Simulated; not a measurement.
# Mending a single-point calculation on TaMo

System: TaMo (2 atoms in the cell, total charge −0.1).
Method of run A: DFT PBE, scalar-relativistic, plane waves, PAW.

The structure derives from a Materials Project entry. Text and figures count atoms from 1; the logs count them from 0 in places.

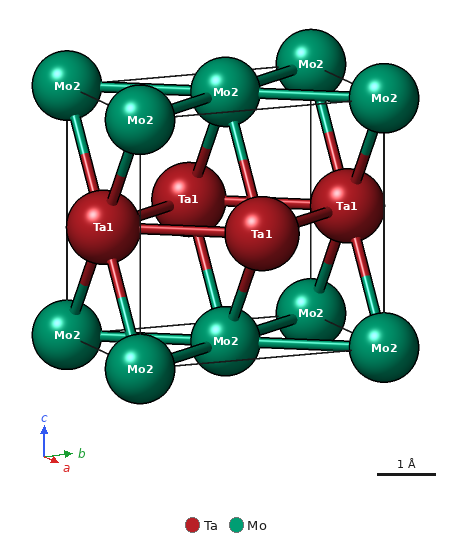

Fig. 1: The input geometry (ball-and-stick view of the cell 2 times as large as that of the calculation, set on its symmetry axes, seen slightly off an axis; atoms are numbered from 1 in the order of the input).

Input, run A:
```yaml
crystal:
  lattice:
    - [1.60970798, -2.3293974034, 0.0]
    - [1.60970798, 2.3293974034, 0.0]
    - [0.0, 0.0, 4.4599889633]
  atoms:
    - { symbol: Ta, position: [0.5, 0.5, 0.5] }
    - { symbol: Mo, position: [0.0, 0.0, 0.0] }
total_charge: -0.1
basis:
  ecutwfc: 420
kpoints:
  mp_grid: { grid: [6, 6, 4] }
hamiltonian:
  xc: pbe
scf:
  occupations: { method: gaussian, width: 0.1 }
  mixing: { algorithm: simple }
  max_iter: 71
output:
  forces: true
  stress: true
  eigenvalues: true
```

Launched with:
```bash
dft run input.yaml --threads 1 --pin off --max-ram 1331MiB --backend cpu --events-out ev --progress --plain --runs-dir out
```

Hardware: 1 CPU thread, shared host.

Output (run A):
```
Error: YAML parse error: error: line 18 column 24: unknown variant `simple`, expected one of auto, anderson, broyden, msr1
  --> <input>:18:24
   |
16 | scf:
17 |   occupations: { method: gaussian, width: 0.1 }
18 |   mixing: { algorithm: simple }
   |                        ^ unknown variant `simple`, expected one of auto, anderson, broyden, msr1
19 |   max_iter: 71
20 | output:
   |
```

### What went wrong, and how is the input to be mended?

The program refused the input: “YAML parse error: error: line 18 column 24: unknown variant `simple`, expected one of auto, anderson, broyden, msr1 --> <input>:18:24 | 16 | scf: 17 | occupations: { method: gaussian, width: 0.1 } 18 | mixing: { algorithm: simple } | ^ unknown variant `simple`, expected one of auto, anderson, broyden, msr1 19 | …”

A run of the same system that converges differs from this input as follows (lines with − go, lines with + come):
```diff
-  mixing: { algorithm: simple }
```

Output, shortened to warnings, some set-up lines, iterations and results (run B):
```
Basis set: ecut = 420 eV, 641 PW (Γ), exchange–correlation on 40×40×60 points (8 copies of the dense FFT grid, shifted against one another)
Symmetry: 8 space group operations
k-points: 39 of 144
Initial density: superposition of atomic densities (neutral atoms scaled as one to the charged cell's electrons: chi_scale 0, normalization atom), corrected by the library's trained network
[...]
SCF iter   1: F=—  HF=-14886.509377 eV  |F-HF|=—  |Δ(HF+E_count)|=         —  Δρ=1.16e-2  dr2=8.21e-2  ethr=1.77e-3  ⟨swp⟩=5.1  Hψ=3066  notcnv=0
SCF iter   2: F=—  HF=-14886.499256 eV  |F-HF|=—  |Δ(HF+E_count)|=   1.01e-2  Δρ=7.10e-3  dr2=3.72e-2  ethr=3.03e-4  ⟨swp⟩=1.1  Hψ=1016  notcnv=0
SCF iter   3: F=—  HF=-14886.493678 eV  |F-HF|=—  |Δ(HF+E_count)|=   5.58e-3  Δρ=1.07e-3  dr2=4.21e-4  ethr=1.37e-4  ⟨swp⟩=1.9  Hψ=778  notcnv=0
SCF iter   4: F=—  HF=-14886.493561 eV  |F-HF|=—  |Δ(HF+E_count)|=   1.16e-4  Δρ=3.79e-4  dr2=1.20e-4  ethr=1.55e-6  ⟨swp⟩=2.1  Hψ=1134  notcnv=0
SCF iter   5: F=—  HF=-14886.493546 eV  |F-HF|=—  |Δ(HF+E_count)|=   1.53e-5  Δρ=9.27e-5  dr2=1.25e-6  ethr=4.42e-7  ⟨swp⟩=1.2  Hψ=704  notcnv=0
SCF iter   6: F=—  HF=-14886.493560 eV  |F-HF|=—  |Δ(HF+E_count)|=   1.43e-5  Δρ=1.55e-5  dr2=5.38e-8  ethr=3.69e-10  ⟨swp⟩=6.6  Hψ=3220  notcnv=0
SCF iter   7: F=-14886.493560 eV  HF=-14886.493560 eV  |F-HF|=2.20e-10  |Δ(HF+E_count)|=   9.16e-9  Δρ=2.04e-6  dr2=4.72e-10  ethr=1.98e-10  ⟨swp⟩=2.4  Hψ=2297  notcnv=0
SCF 1 converged in 7 iterations: F = -14886.493560 eV  dr2 = 4.72e-10
SCF converged after 7 iterations
Free energy (F): -14886.493560 eV
Harris-Foulkes:  -14886.493560 eV  (|F-HF|=2.20e-10)
Internal energy: -14886.484778 eV  (E = F + TS)
E sigma→0 (E₀):  -14886.489169 eV
Entropy (-TS):   -0.008782 eV (-4.391 meV/atom)
Fermi energy:    19.658183 eV
--- Per-component energies (eV) ---
  E_band       = -155.442111
  E_kinetic    = 810.007750
  E_local      = -1343.852896  (includes V_loc(G=0)·N_el)
  E_nonlocal   = 158.329265
  E_hartree    = 456.392828
  E_xc         = -403.539894
  E_vxc        = -435.132984  (∫ρ·V_xc dr)
  E_paw        = -11598.431578  (= ΣΔE_a)
  E_vpaw       = -257.579043  (= ΣTr[D̂ρ^β])
  E_aug_tail   = 0.000199  (compensation charges beyond the density's cutoff)
  E_ewald      = -2965.390451
  E_smearing   = -0.008782  (= −TS)
  E_closure    = 0.000000  (closes the sum)
  E_deformation_potential = -2.818935  (in the stress; not in F)
  Σ components = -14886.493560   (vs F -14886.493560, Δ=0.00e0)
--- Forces (eV/Å), atoms counted from 1 ---
  atom   1  Ta     0.00000000    -0.00000000     0.00000000
  atom   2  Mo     0.00000000     0.00000000     0.00000000
  max |Σ_I F_I| component: 6.31e-30 eV/Å
--- Stress (GPa, compression-positive) ---
        0.788947       0.000000      -0.000000
        0.000000       0.691639      -0.000000
       -0.000000      -0.000000       0.604975
  P = ⅓ Tr σ = 0.6952 GPa (6.952 kbar)
```

The two runs side by side:

```tsv
quantity	run A	run B
outcome	refused	converged
free energy per atom (eV)	–	−7443.2468
gap on the mesh (eV)	–	0.00
pressure (GPa)	–	0.70
volume per atom (Å³)	–	16.72
largest force (eV/Å)	–	0.000
SCF iterations	–	7
irreducible k-points	–	39
plane waves at Γ	–	641
```

Notes on run B: Spin–orbit coupling is left out, which matters for Ta.
